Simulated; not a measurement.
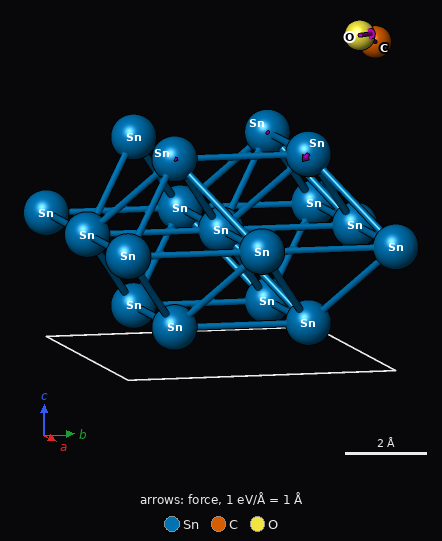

Starting geometry of a slab of composition Sn₁₂CO (cut from the I4/mmm phase) with the computed forces as purple arrows. The picture is a ball-and-stick view of the cell of the calculation, outlined in the plane, without the vacuum, seen slightly off an axis.

Case: 1 CO a cell, tilted, over a bridge Sn-Sn site. The slab is the (1 1 0) face of Sn with CO on it. 4 atoms are held fixed.

The calculation used an electronic-structure code, DFT PBE+D3(BJ), scalar-relativistic, plane waves, PAW. (plane-wave cutoff 420 eV; k-point mesh 3 × 3 × 1; occupations gaussian; smearing width 0.1 eV; no spin polarisation; dipole correction; atoms relaxed in a fixed cell; force threshold 0.04 eV/Å; at most 100 steps)

Q: Is this structure relaxed? If not, where do the atoms go?

A: It isn't relaxed: the largest force vector, on the C atom, is 0.95 eV/Å. The final displacements have little in common with the starting forces (cosine between the two patterns 0.04). After 35 accepted moves (40 points after the start) the energy has fallen by 0.415 eV per cell of the calculation. Largest force component left free by the constraints: 0.69 eV/Å at the start, 0.016 eV/Å at the end. The line search rejected the trial steps at points 3, 9, 21, 34 of the run, counted from 0. 1 step only repeated the SCF at the same geometry. The forces were under the threshold at step 5 (counted from 0), but the run went on from there. The atom that moves furthest is the O atom (1.73 Å at 63° to the normal (+c side)). Largest moves by element: O 1.73 Å, Sn 1.68 Å, C 1.39 Å. The cell doesn't change. Among the contacts that change: Sn–Sn 4.606 → 3.381 Å, Sn–Sn 3.141 → 3.884 Å, Sn–Sn 3.307 → 3.995 Å, Sn–Sn 3.418 → 4.051 Å. Bond angles that change, for instance: Sn–Sn–Sn 55.6° → 92.6°, Sn–Sn–Sn 180.0° → 147.4°, Sn–Sn–Sn 55.6° → 85.7°. The run took 7.3 min on 4 threads of Intel(R) Xeon(R) 6975P-C (Granite Rapids), on a shared host, peak memory 2.6 GiB.

Limits of the set-up: the periodic images lie only 6.8 Å apart, so the values are limited by the cell's size.
